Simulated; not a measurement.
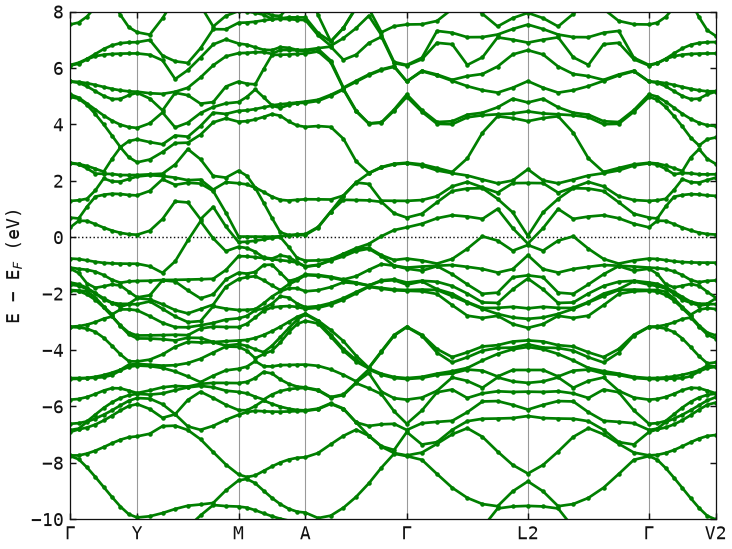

Band structure. Energies are counted from the Fermi level. The path runs straight from each named point to the next.

> Which of these calculations gave it?
A. NaI, space group Fm-3m (No. 225), 2 atoms in the cell; PBE
B. YB₂Ir₃, space group C2/m (No. 12), 6 atoms in the cell; PBE
C. AlN, space group P6_3mc (No. 186), 4 atoms in the cell; PBE

B. A metal: bands cross the Fermi level along this path. At Γ the nearest levels lie 0.76 eV below and 0.35 eV above the Fermi level.

DFT, PBE, all-electron LAPW, scalar-relativistic, no spin polarisation, 6×6×9 k mesh.

The cell is at 7 GPa in this functional. Spin-orbit coupling is left out, which matters for Ir.

Time and hardware: 3 timed runs behind this (inputs of 2 to 6 atoms) needed 8.3 s to 2.3 min of wall time each, on 1 to 2 threads (processor not recorded). The program was a development build.
